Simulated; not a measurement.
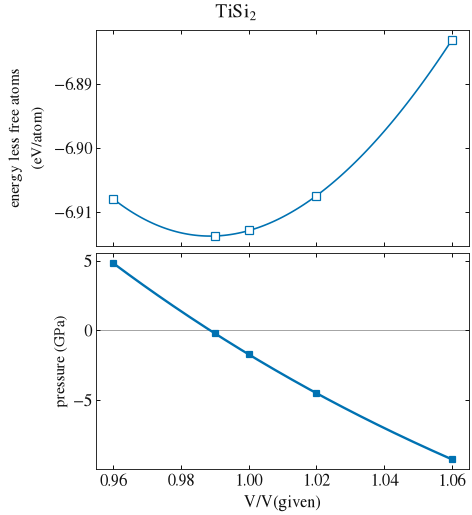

The figure shows the energy less free atoms and pressure against V/V(given) for TiSi₂, space group Fddd (No. 70).

Cell as given: a = 5.926 Å, b = 4.884 Å, c = 4.760 Å, α = 75.82°, β = 53.04°, γ = 51.14°; 6 atoms.

Calculation: periodic Kohn-Sham DFT of a crystal at fixed atoms, scaled to the stated factor times the given cell; pressure positive in compression, energy less spherical unpolarised free atoms. Level: PBEsol.

```json
{"setting": "method", "value": "all-electron LAPW"}
{"setting": "relativity", "value": "scalar"}
{"setting": "k mesh", "value": "8×8×8"}
{"setting": "occupations", "value": "Fermi–Dirac"}
{"setting": "smearing width", "value": "0.08 eV"}
{"setting": "basis error target", "value": "0.5 (meV/atom)"}
{"setting": "nucleus", "value": "Gaussian"}
```

V(given) is 13.96 Å³/atom.

Q: What equilibrium volume and bulk modulus follow from the curve?

A: A third-order Birch–Murnaghan fit gives V0 = 13.80 Å³/atom, B0 = 153 GPa and B′ = 3.9.

Q: How does the pressure vary with V/V(given)?

A: It falls from 4.8 GPa at V/V(given) 0.96 to −9.3 GPa at 1.06, and changes sign near 0.99.

Note: the atomic fractions, and in a volume scan the shape, are frozen while scaling, which makes layered, chain and framework solids too stiff.

Timing: 5 timed runs behind this (inputs of 6 atoms) needed 60 to 78 s of wall time each (median 61 s), on 2 threads of Arm Neoverse V1. Launch command: `dft run input.yaml --threads 2 --pin off --max-ram 8192MiB --backend cpu --events-out ev --progress --plain --runs-dir out`. The hosts were shared with other jobs. The program was a development build.
